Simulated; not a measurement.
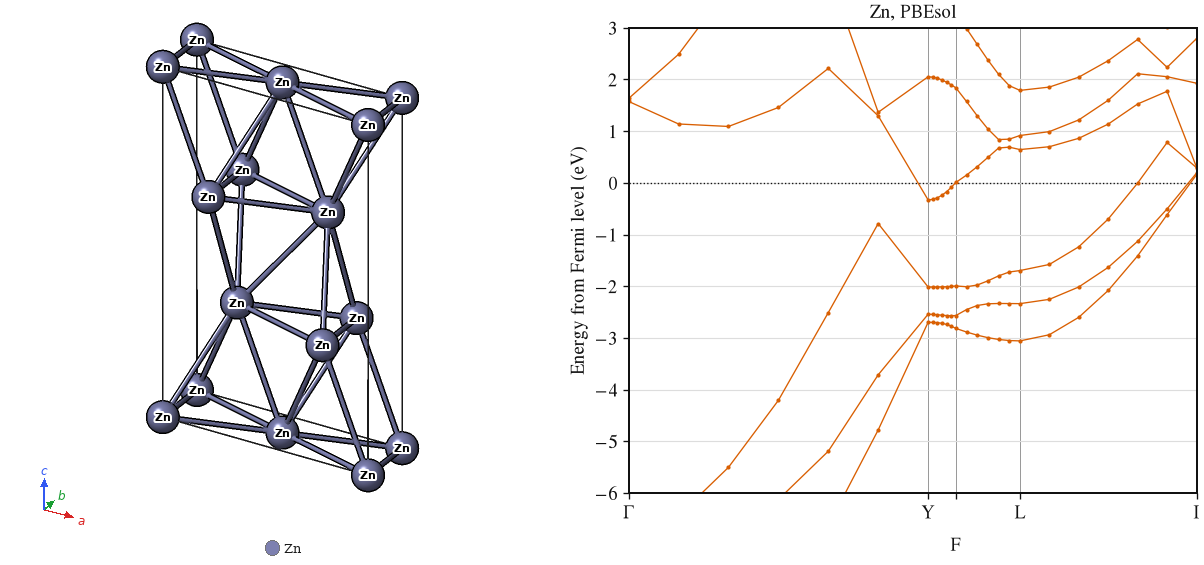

Band structure, beside the structure. Energies are counted from the Fermi level. The path has few k points, so lines between them are rough.

Structure: Zn, space group C2/m (No. 12), 3 atoms in the primitive cell; a = 2.62 Å, b = 2.62 Å, c = 7.47 Å, α = 100.63°, β = 100.63°, γ = 59.96°.

Computed with an electronic-structure code: PBEsol, all-electron LAPW, no spin polarisation, no spin-orbit coupling, 12×12×4 k mesh, Fermi-Dirac smearing of 0.05 eV.

### Does this material conduct, going by its bands?

A metal: bands cross the Fermi level along this path.

This isn't the form of Zn at room conditions, which is hcp. Bands are joined in order of energy, so crossings between the computed points show as kinks or gaps. In reduced coordinates of the cell that was run, Y is (−0.5, −0.5, 0), F is (−0.51, −0.51, 0.156), L is (−0.5, −0.5, 0.5) and I is (−0.674, −0.326, 0.5).

The PBEsol band structure behind this (3 atoms in its input) took 32 s on 2 threads of Arm Neoverse V2, with a peak memory of 0.63 GiB. The host was shared, so the time is rough. The program was a development build.
